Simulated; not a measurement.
A periodic structure is given below.

```yaml
crystal:
  lattice:
    - [5.82482, 0.00000, 0.00000]
    - [0.00000, 6.27297, 0.00000]
    - [0.00000, 0.00000, 2.99810]
  atoms:
    - { symbol: Ge, position: [0.16929, 0.62766, 0.00000] }
    - { symbol: Ge, position: [0.83071, 0.37234, 0.00000] }
    - { symbol: Ge, position: [0.33071, 0.12766, 0.50000] }
    - { symbol: Ge, position: [0.66929, 0.87234, 0.50000] }
    - { symbol: Pt, position: [0.00000, 0.00000, 0.00000] }
    - { symbol: Pt, position: [0.50000, 0.50000, 0.50000] }
```

### What crystal do these data define?

The solid is Ge2Pt. Symmetry: Pnnm (No. 58), primitive orthorhombic lattice. With Z = 2, the cell contains 4 Ge, 2 Pt. Ge is coordinated by three Pt and one Ge (2.54 to 2.57 Å to Pt, 2.54 Å to Ge). Each Pt is bonded to six Ge in a distorted octahedral arrangement at 2.54 to 2.57 Å. The bonds build a three-dimensional framework.

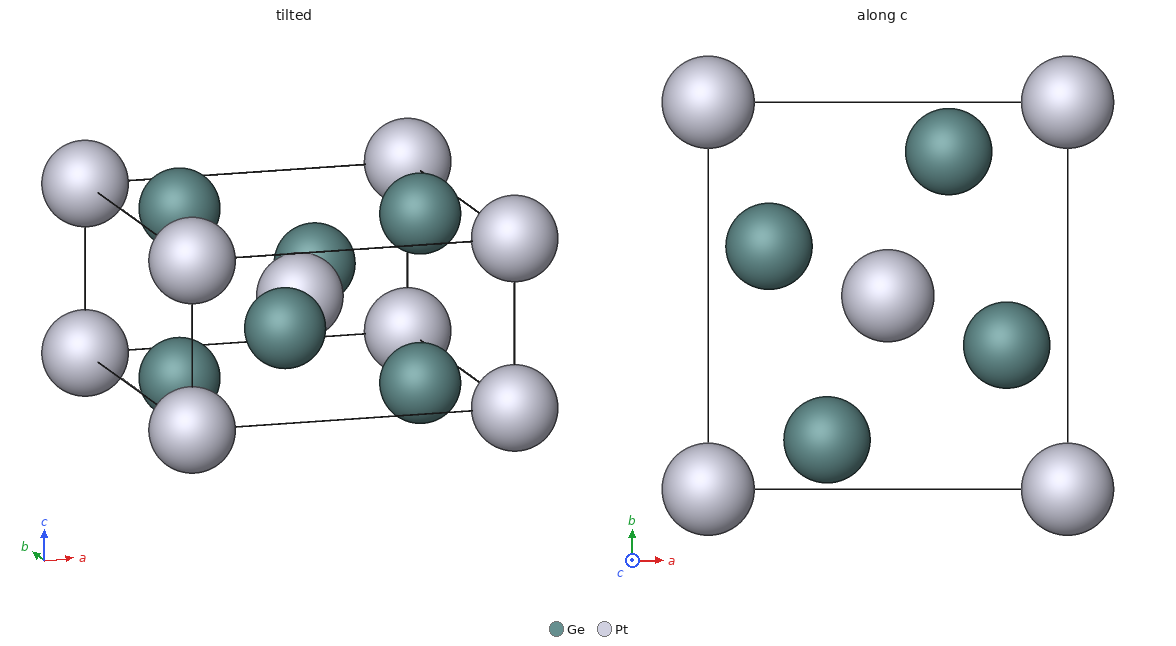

The crystal in a spheres-only representation, seen slightly off an axis and along the c axis. Thin lines show the conventional unit cell, with boundary atoms drawn in all their periodic places.

The structure comes from a structure as deposited in the Crystallography Open Database. Earlier steps of the study may have refined or changed the cell and positions. The program was used for an electronic-structure calculation on it.

Timing: a run of the PBE single point behind this (6 atoms in its input) took 1.7 min on one thread of AMD EPYC 9R45 (Zen 5), with a peak memory of 1.2 GiB. Launch command: `dft run input.yaml --threads 1 --pin off --max-ram 2560MiB --backend cpu --events-out ev --progress --plain --runs-dir out`. The host was shared, so the time is rough. The program was a development build.
